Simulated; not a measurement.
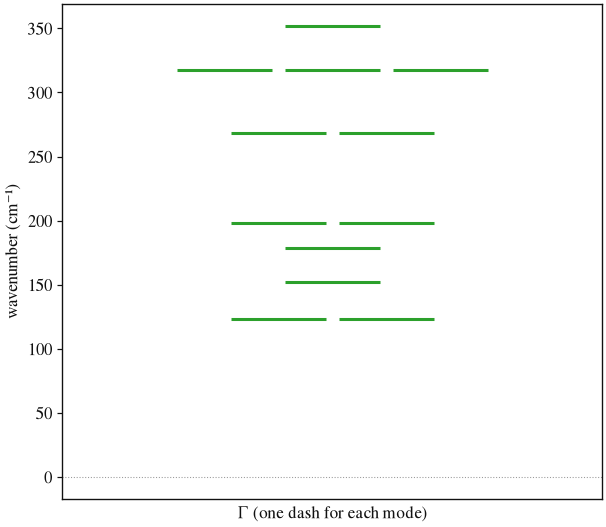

The plot gives the computed zone-centre optical phonon frequencies (the three acoustic modes are left out) for Al₃Cu₂, space group P-3m1 (No. 164).

The given structure:
```
Al Cu
1.0
     4.11719    0.00000    0.00000
    -2.05860    3.56559    0.00000
     0.00000    0.00000    5.01325
Al Cu
3 2
Direct
  0.00000 0.00000 0.00000
  0.33333 0.66667 0.35179
  0.66667 0.33333 0.64821
  0.33333 0.66667 0.84111
  0.66667 0.33333 0.15889
```

Calculation: harmonic phonon frequencies at the zone centre with atoms at rest in the given cell, without the long-range term of polar modes, the three translations left out, imaginary frequencies are negative; plane waves with PAW datasets, Γ-centred k mesh. Level: PBE, no spin polarisation.

wave cutoff 420 eV; k mesh 12×12×8; occupations Fermi–Dirac; smearing width 0.15 eV; volume relative to the relaxed cell 0.98; phonon method linear response.

This calculation gives: highest mode 351.7 cm⁻¹ and lowest optical mode 123.0 cm⁻¹.

Now the cell is compressed by 3.2 % in volume, to 14.25 Å³/atom. What happens?

The highest mode rises from 351.7 to 372.0 cm⁻¹ (+5.8 %) and the lowest optical mode rises from 123.0 to 133.9 cm⁻¹ (+8.9 %). The shift of the highest mode amounts to a Grüneisen parameter of 1.73.

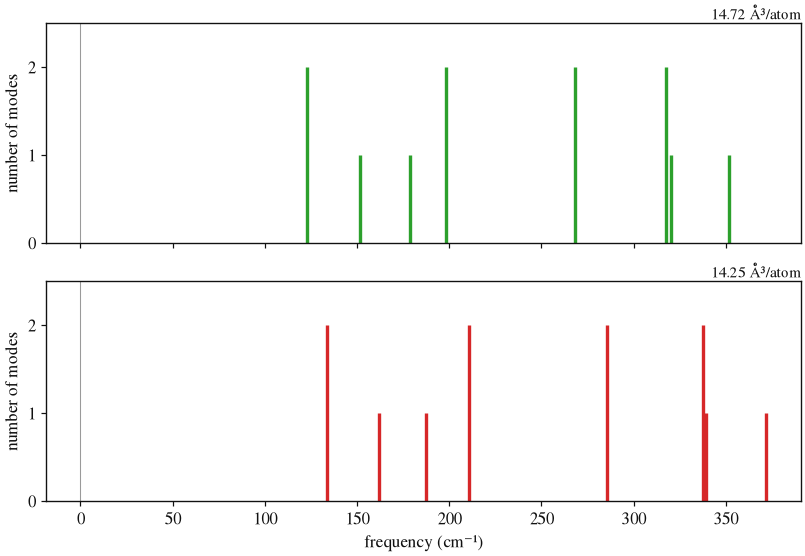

The two results together.

For both, limits of the calculation: metal sensitive to the k mesh.

Of two timed runs behind this (PBE phonon), the shorter took 4.9 min of wall time and the longer 5 min, on 2 threads of Arm Neoverse V1. Launch command: `dft run input.yaml --threads 2 --pin off --max-ram 7168MiB --backend cpu --events-out ev --progress --plain --runs-dir out`. The hosts were shared, so the times are rough. The program was a development build.
